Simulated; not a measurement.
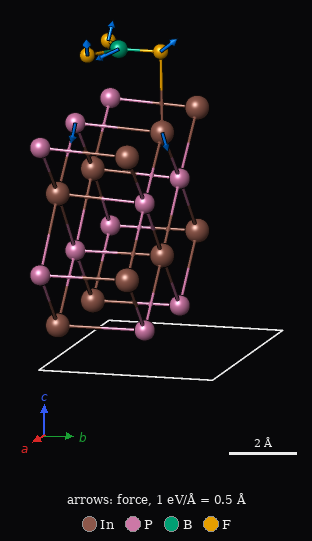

Starting geometry of a slab of composition In₈BP₈F₃ (cut from the Fm-3m phase) with the computed forces as blue arrows. Style: ball-and-stick. Shown: the cell of the calculation, outlined in the plane, without the vacuum (origin shifted), slightly off an axis.

Case: 1 BF3 a cell, flat, over a bridge In-P site. The slab is the (1 1 0) face of InP with BF3 on it. 8 atoms are held fixed.

Theory: DFT PBE+D3(BJ), scalar-relativistic, plane waves, PAW. Set-up: plane-wave cutoff 420 eV; k-point mesh 3 × 4 × 1; occupations gaussian; smearing width 0.1 eV; no spin polarisation; dipole correction; atoms relaxed in a fixed cell; force threshold 0.04 eV/Å; at most 100 steps.

Is this structure relaxed? If not, where do the atoms go?

Answer. It isn't relaxed: the largest force vector, on the B atom, is 1.74 eV/Å. The final displacements have little in common with the starting forces (cosine between the two patterns 0.16). An F atom moves most: 1.99 Å at 64° to the normal (+c side). By element the largest moves are F 1.99 Å, B 1.88 Å, In 0.03 Å, P 0.03 Å. The cell doesn't change. Among the contacts that change: F–In 2.500 → 3.870 Å, In–P 2.885 → 2.869 Å, In–P 2.777 → 2.761 Å, In–P 2.777 → 2.788 Å. The energy falls by 0.810 eV per cell of the calculation in 21 accepted moves (23 points after the start). The largest force component left free by the constraints goes from 1.5 to 0.037 eV/Å. The line search rejected the trial step at point 16 of the run, counted from 0. 1 step only repeated the SCF at the same geometry. The forces were under the threshold at step 12 (counted from 0), but the run went on from there. Cost: 12 min on 4 threads of Arm Neoverse V1, with other jobs on the host, peak memory 2.5 GiB.

Limits of the set-up: the periodic images lie only 5.5 Å apart, so the values are limited by the cell's size.
